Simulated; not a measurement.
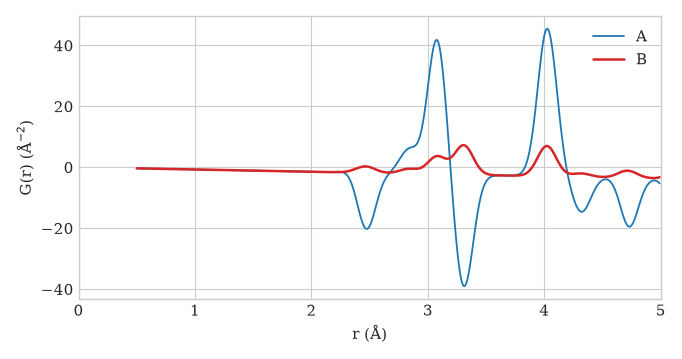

Two calculated pair distribution functions of the same structure of ThMn₂Si₂, one with X-ray weights (atomic numbers) and one with neutron weights (tabulated coherent scattering lengths, natural isotope mix where the element has one), both with peak width σ = 0.08 Å. Basis of the simulation: the input geometry of an electronic-structure calculation (not necessarily at equilibrium).

```cif
data_structure
_symmetry_space_group_name_H-M 'P 1'
_symmetry_Int_Tables_number 1
_cell_length_a 4.0210
_cell_length_b 4.0210
_cell_length_c 10.4930
_cell_angle_alpha 90.000
_cell_angle_beta 90.000
_cell_angle_gamma 90.000
_cell_volume 169.66
loop_
_atom_site_label
_atom_site_type_symbol
_atom_site_fract_x
_atom_site_fract_y
_atom_site_fract_z
_atom_site_occupancy
Th1 Th 0.00000 0.00000 0.00000 1
Si1 Si 0.00000 0.00000 0.38600 1
Si2 Si 0.50000 0.50000 0.11400 1
Mn1 Mn 0.00000 0.50000 0.25000 1
Mn2 Mn 0.50000 0.00000 0.25000 1
Th2 Th 0.50000 0.50000 0.50000 1
Si3 Si 0.50000 0.50000 0.88600 1
Si4 Si 0.00000 0.00000 0.61400 1
Mn3 Mn 0.50000 0.00000 0.75000 1
Mn4 Mn 0.00000 0.50000 0.75000 1
```

Tell the X-ray curve from the neutron curve.

Answer. Curve A is the neutron PDF and B the X-ray PDF. The weight that changes most is that of Th–Mn (first at 3.31 Å): 0.32 for X-rays, -1.24 for neutrons. The scattering length of Mn is negative, so pairs with the other elements point downwards in the neutron curve.

Give the weight with which each partial g(r) enters the total (Faber–Ziman weights, summing to 1).

Answer.
```json
{"pair": "Th–Th", "X-ray": "0.29", "neutron": "0.86"}
{"pair": "Th–Si", "X-ray": "0.18", "neutron": "1.38"}
{"pair": "Th–Mn", "X-ray": "0.32", "neutron": "-1.24"}
{"pair": "Si–Si", "X-ray": "0.03", "neutron": "0.55"}
{"pair": "Si–Mn", "X-ray": "0.10", "neutron": "-1.00"}
{"pair": "Mn–Mn", "X-ray": "0.09", "neutron": "0.45"}
```

Scattering lengths used: Th 10.31 fm, Si 4.15 fm, Mn -3.73 fm.

Timing: the run behind this (5 atoms in its input) took 45 s (wall time) on 2 threads of Arm Neoverse V1, with a peak memory of 0.78 GiB. The command was `dft run input.yaml --threads 2 --pin off --max-ram 5120MiB --backend cpu --events-out ev --progress --plain --runs-dir out`. The host was shared, so the time is rough. The program was a development build.
